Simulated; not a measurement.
**MoS₂: 6 runs along one coordinate**

System: MoS₂ (P6₃/mmc, 6 atoms in the cell).
Method: DFT LDA+D3(BJ), scalar-relativistic, plane waves, PAW, PAW set soft_1, no spin polarisation.

The 6 runs differ only in the geometry, by a shift of atoms along one path in a fixed cell. The shift s is measured from run 4: S5 moves along the Cartesian direction (0.00, 0.00, 1.00), and S3, S4 and S6 with it in fixed proportion. The structure derives from an entry of the Crystallography Open Database.

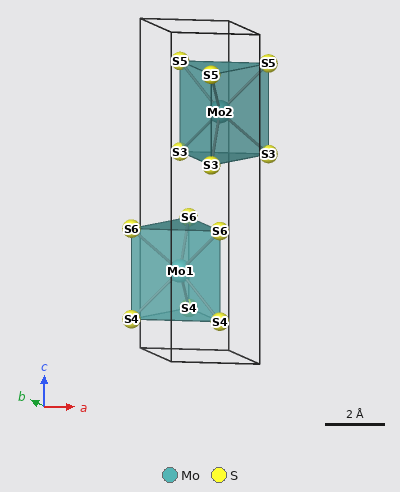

Figure 1. The structure of run 4 (polyhedral view of the cell of the calculation, seen slightly off an axis; polyhedra are completed across the faces of the cell; atoms are numbered from 1 in the order of the input). An atom can appear more than once, as a periodic image.

### Input of run 4
```yaml
crystal:
  lattice:
    - [3.0847526027, 0.0, 0.0]
    - [-1.5423763013, 2.6714741183, 0.0]
    - [0.0, 0.0, 11.4813913446]
  atoms:
    - { symbol: Mo, position: [0.3333333333, 0.6666666667, 0.25] }
    - { symbol: Mo, position: [0.6666666667, 0.3333333333, 0.75] }
    - { symbol: S, position: [0.3333333333, 0.6666666667, 0.6125013356] }
    - { symbol: S, position: [0.6666666667, 0.3333333333, 0.1125013356] }
    - { symbol: S, position: [0.3333333333, 0.6666666667, 0.8874986644] }
    - { symbol: S, position: [0.6666666667, 0.3333333333, 0.3874986644] }
basis:
  ecutwfc: 420
kpoints:
  mp_grid: { grid: [12, 12, 4] }
hamiltonian:
  xc: lda
  pseudopotentials: { kind: paw, paw: { folder: soft_1 } }
  dispersion: d3bj
scf:
  occupations: { method: gaussian, width: 0.05 }
output:
  forces: true
  stress: true
  eigenvalues: true
```

Command:
```bash
dft run input.yaml --threads 2 --pin off --max-ram 4096MiB --backend cpu --events-out ev --progress --plain --runs-dir out
```

Run 5 differs from it as follows:
```diff
-    - { symbol: S, position: [0.3333333333, 0.6666666667, 0.6125013356] }
-    - { symbol: S, position: [0.6666666667, 0.3333333333, 0.1125013356] }
-    - { symbol: S, position: [0.3333333333, 0.6666666667, 0.8874986644] }
-    - { symbol: S, position: [0.6666666667, 0.3333333333, 0.3874986644] }
+    - { symbol: S, position: [0.3333333333, 0.6666666667, 0.6107593865] }
+    - { symbol: S, position: [0.6666666667, 0.3333333333, 0.1107593865] }
+    - { symbol: S, position: [0.3333333333, 0.6666666667, 0.8892406135] }
+    - { symbol: S, position: [0.6666666667, 0.3333333333, 0.3892406135] }
```

### Results, with one run withheld

| run | shift s of S5 (Å) | free energy per atom, from the lowest run given (meV) | pressure (GPa) | gap on the mesh (eV) | force along the path (eV/Å) |
| --- | --- | --- | --- | --- | --- |
| 1 | −0.0800 | 24.47 | 7.43 | 0.45 | 5.593 |
| 2 | −0.0600 | 9.10 | 4.83 | 0.43 | 3.643 |
| 3 | −0.0400 | 0.09 | 2.35 | 0.41 | 1.780 |
| 4 | 0.0000 | 0.00 | −2.22 | 0.36 | −1.700 |
| 5 | 0.0200 | ? | ? | ? | ? |
| 6 | 0.0400 | 22.06 | −6.29 | 0.30 | −4.868 |

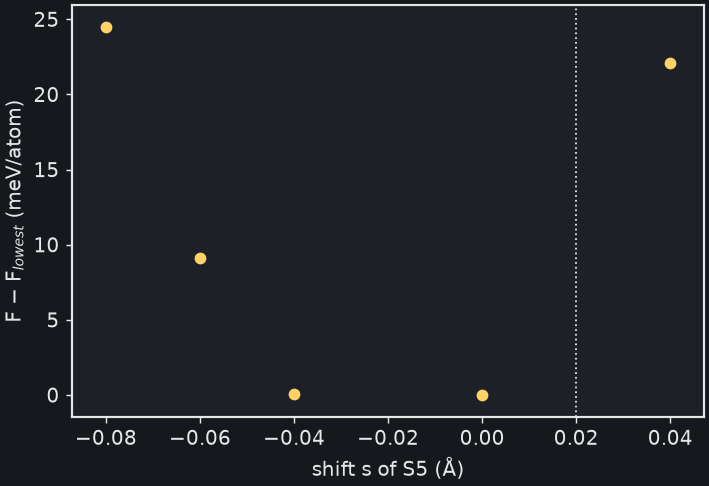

Figure 2. Free energy per atom of the runs given; the dotted line marks run 5.

Fit the runs given and predict run 5.

A cubic polynomial in the coordinate, fitted to the 5 runs given, misses them by under 0.01 meV per atom. With x = s + 0.0280, it reads F = −2.393 − 117.03 x + 7391.2 x² − 5616.8 x³ (meV per atom). At run 5 it gives 8.40 meV per atom, and the run itself gives 8.39. The slope of the fit gives a force −dF/ds of −3.322 eV/Å along the path (summed over the atoms that move), and the printed forces give −3.322 eV/Å. The fit has its minimum at s = −0.0200 Å. The gap on the mesh goes, without turning, from 0.45 eV in run 1 to 0.30 eV in run 6; run 5 has 0.33 eV. These are gaps of this functional on this mesh, which can miss the band edges; they aren't the measured gap.

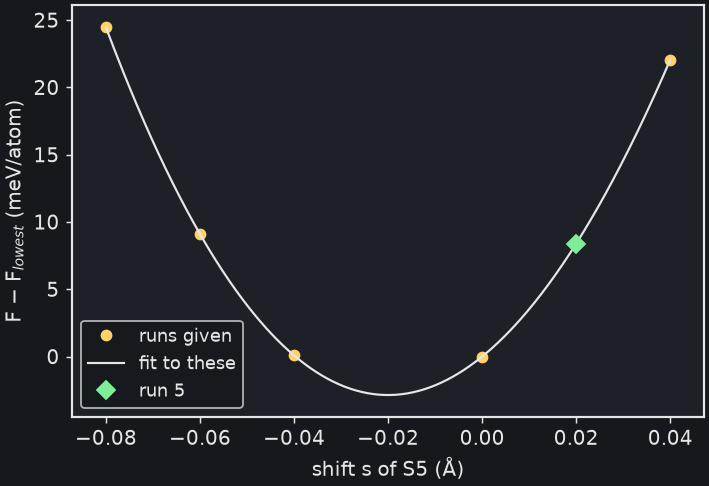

Figure 3. The fit and the withheld run.

### Output, shortened to warnings, some set-up lines, iterations and results (run 5)
```
Warning: [file] the record states the generating functional pbe (its physics header spells it `PBE`), which answers neither for hamiltonian.xc's functional nor for the lda family's — results may be inconsistent (PPs are generated against a specific XC)
Warning: [file] the record states the generating functional pbe (its physics header spells it `PBE`), which answers neither for hamiltonian.xc's functional nor for the lda family's — results may be inconsistent (PPs are generated against a specific XC)
Warning: the engine holds no damping parameters fitted to this dispersion correction and functional, so the run takes those fitted to pbe (hamiltonian.dispersion, under Limitations)
Basis set: ecut = 420 eV, 1863 PW (Γ)
Symmetry: 24 space group operations
k-points: 57 of 576
Initial density: superposition of atomic densities (chi_scale 0.1, normalization cell, long waves kept (reshape's long-wave potential 0.05 eV rms))
[...]
SCF iter   1: F=—  HF=-13174.269776 eV  |F-HF|=—  |Δ(HF+E_count)|=         —  Δρ=6.13e-2  dr2=4.76e0  ethr=3.10e-3  ⟨swp⟩=8.8  Hψ=9690  notcnv=0
SCF iter   2: F=—  HF=-13173.016971 eV  |F-HF|=—  |Δ(HF+E_count)|=    1.25e0  Δρ=3.19e-2  dr2=1.34e0  ethr=3.10e-3  ⟨swp⟩=2.3  Hψ=3347  notcnv=0  defer=80
SCF iter   3: F=—  HF=-13172.563157 eV  |F-HF|=—  |Δ(HF+E_count)|=   4.54e-1  Δρ=4.89e-3  dr2=2.72e-2  ethr=2.58e-3  ⟨swp⟩=2.8  Hψ=3060  notcnv=0  defer=80
SCF iter   4: F=—  HF=-13172.556042 eV  |F-HF|=—  |Δ(HF+E_count)|=   7.11e-3  Δρ=1.10e-3  dr2=1.99e-3  ethr=5.23e-5  ⟨swp⟩=2.1  Hψ=2934  notcnv=0  defer=79
SCF iter   5: F=—  HF=-13172.555887 eV  |F-HF|=—  |Δ(HF+E_count)|=   1.55e-4  Δρ=3.23e-4  dr2=8.59e-5  ethr=3.82e-6  ⟨swp⟩=2.1  Hψ=2834  notcnv=0  defer=79
SCF iter   6: F=—  HF=-13172.555892 eV  |F-HF|=—  |Δ(HF+E_count)|=   4.71e-6  Δρ=4.11e-5  dr2=1.66e-6  ethr=1.65e-7  ⟨swp⟩=2.1  Hψ=2775  notcnv=0  defer=79
SCF iter   7: F=—  HF=-13172.555892 eV  |F-HF|=—  |Δ(HF+E_count)|=   5.13e-7  Δρ=1.12e-5  dr2=1.27e-7  ethr=1.92e-10  ⟨swp⟩=12.7  Hψ=10122  notcnv=0
SCF iter   8: F=-13172.555892 eV  HF=-13172.555892 eV  |F-HF|=1.20e-9  |Δ(HF+E_count)|=   1.40e-8  Δρ=1.85e-6  dr2=3.25e-9  ethr=1.92e-10  ⟨swp⟩=5.0  Hψ=6551  notcnv=0
SCF 1 converged in 8 iterations: F = -13172.555892 eV  dr2 = 3.25e-9
SCF converged after 8 iterations
Free energy (F): -13172.555892 eV
Harris-Foulkes:  -13172.555892 eV  (|F-HF|=1.20e-9)
Internal energy: -13172.555892 eV  (E = F + TS)
E sigma→0 (E₀):  -13172.555892 eV
Fermi energy:    13.167893 eV
--- Per-component energies (eV) ---
  E_band       = -215.020363
  E_kinetic    = 1277.386696
  E_local      = -3270.112697  (includes V_loc(G=0)·N_el)
  E_nonlocal   = 448.965022
  E_hartree    = 1235.918743
  E_xc         = -707.474084
  E_vxc        = -776.039278  (∫ρ·V_xc dr)
  E_paw        = -8507.212987  (= ΣΔE_a)
  E_vpaw       = -367.059547  (= ΣTr[D̂ρ^β])
  E_aug_tail   = 0.000079  (compensation charges beyond the density's cutoff)
  E_ewald      = -3648.689652
  E_disp       = -2.895434  (pairwise vdW)
  E_core_change = 1.558422  (= ΣΔE_core)
  E_smearing   = -0.000000  (= −TS)
  E_closure    = 0.000000  (closes the sum)
  Σ components = -13172.555892   (vs F -13172.555892, Δ=0.00e0)
--- Forces (eV/Å), atoms counted from 1 ---
  atom   1  Mo    -0.00000000    -0.00000000     0.00000000
  atom   2  Mo     0.00000000     0.00000000    -0.00000000
  atom   3  S     -0.00000000     0.00000000     0.83046762
  atom   4  S      0.00000000    -0.00000000     0.83046762
  atom   5  S     -0.00000000     0.00000000    -0.83046762
  atom   6  S      0.00000000    -0.00000000    -0.83046762
  max |Σ_I F_I| component: 9.25e-18 eV/Å
--- Stress (GPa, compression-positive) ---
       -2.799056      -0.000000       0.000000
       -0.000000      -2.799056       0.000000
        0.000000       0.000000      -7.341801
  P = ⅓ Tr σ = -4.3133 GPa (-43.133 kbar)
```

Notes on the run: the PAW datasets were made with another functional; the dispersion correction has no parameters fitted for this combination and takes those fitted for PBE.

Cost: 6 timed runs behind this (LDA+D3(BJ) single point; inputs of 6 atoms) took 9.4 to 10 s of wall time each (median 9.9 s), on 2 threads of Arm Neoverse N1. The hosts were shared, so the times are rough. The program was a development build.
